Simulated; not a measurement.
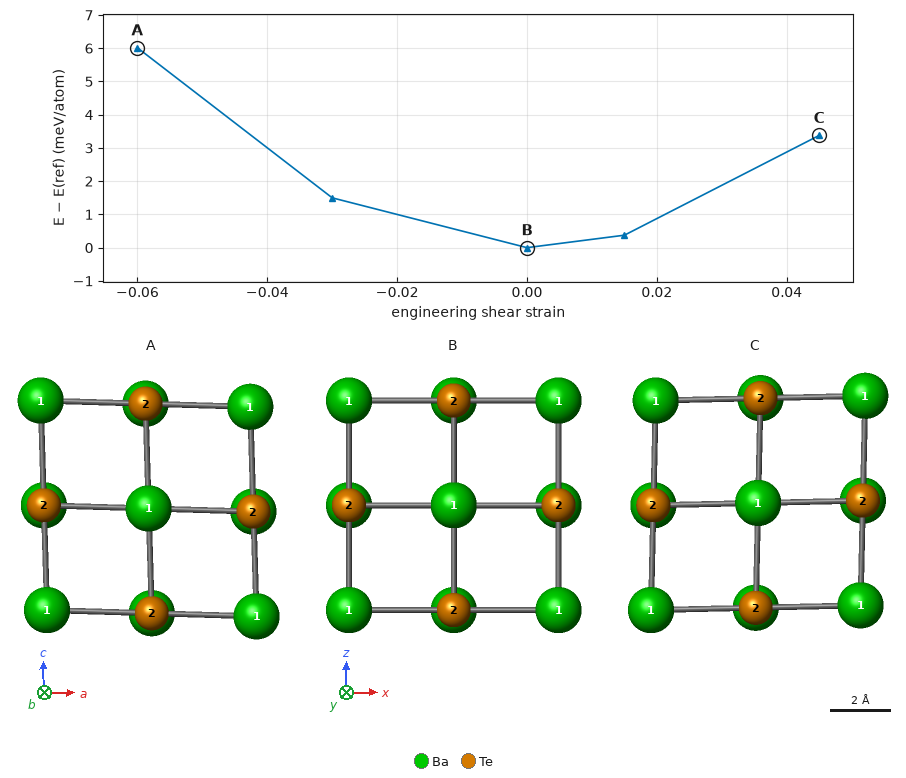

A scan of crystalline BaTe (Fm-3m): the cell is strained in shear in the xz plane, with the atoms kept at their fractional coordinates. x, y and z are the Cartesian axes of the input. The lettered frames are marked on the plot. The picture is a ball-and-stick view of the conventional cell (4 times the calculation's cell), seen along the b axis. Lengths and directions refer to the drawn axes.

Method: DFT r2SCAN, scalar-relativistic, plane waves, PAW. (plane-wave cutoff 500 eV; k-point mesh 8 × 8 × 8; occupations gaussian; smearing width 0.05 eV; no spin polarisation). Energies (free energies at the smearing named) are counted from the relaxed crystal.

Question: Describe the profile.

Answer: Of the computed points the lowest is at the strain 0.00, 0.00 meV/atom. The end points stand at 6.01 meV/atom (−0.06) and 3.38 meV/atom (0.045). The distortion takes the space group from Fm-3m to Immm. At the strain −0.06 the cell of the drawing goes a 7.062 → 7.066 Å, c 7.062 → 7.066 Å, β 90.0° → 93.4°.

The computed points:

| engineering shear strain | E − E(ref) (meV/atom) |
| --- | --- |
| −0.060 | 6.01 |
| −0.030 | 1.50 |
| 0.000 | 0.00 |
| 0.015 | 0.37 |
| 0.045 | 3.38 |

Cost: 5 of the runs behind this (r2SCAN single point; inputs of 2 atoms) took 6.3 to 18 s of wall time each (median 18 s), on one thread (processor not recorded). The program was a development build.
